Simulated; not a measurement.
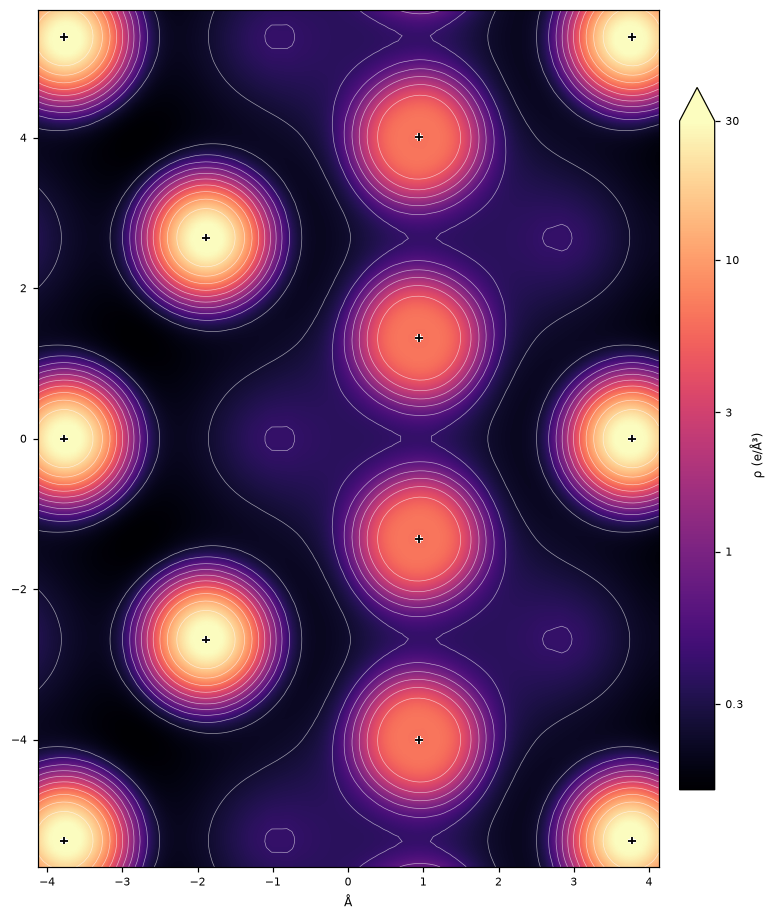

The valence pseudo-density on a plane through atoms (crosses mark nuclei in the plane).

All numbers below come from an electronic-structure code, Kohn-Sham DFT of a periodic cell, PBE, built-in PAW.

Candidates:
A. HfMo₂, a = 7.55 Å, b = 7.55 Å, c = 7.55 Å, α = 90.00°, β = 90.00°, γ = 90.00°. Space group Fd-3m.
B. TiAl, a = 2.85 Å, b = 2.85 Å, c = 4.65 Å, α = 90.00°, β = 90.00°, γ = 120.00°. Space group P-6m2; a cell that goes back to a database of computed crystals (as listed there, or changed since), not necessarily the ambient phase; computed pressure about 3 GPa in this cell.
C. SrC₂, a = 5.13 Å, b = 5.13 Å, c = 7.06 Å, α = 90.00°, β = 90.00°, γ = 120.00°. Space group R-3m; a cell that goes back to a database of computed crystals (as listed there, or changed since), not necessarily the ambient phase; not relaxed (largest force 1.6 eV/Å); computed pressure about −5 GPa in this cell.

Question: Which system is this?

Answer: Candidate A: HfMo₂ on the (011) plane of the conventional cell, which holds Hf and Mo. Mo–Mo (2.67 Å): ρ at the midpoint is about 0.41 e/Å³. Hf–Mo (3.13 Å): ρ at the midpoint is about 0.21 e/Å³.

Cost: 3 timed runs behind this (PBE single point; inputs of 2 to 6 atoms) needed 1.5 to 6.2 s of wall time each, on 2 threads of Arm Neoverse V1. Launch command: `dft run input.yaml --threads 2 --pin off --max-ram 5120MiB --backend cpu --events-out ev --progress --plain --runs-dir out`. The hosts were shared with other jobs. The program was a development build.
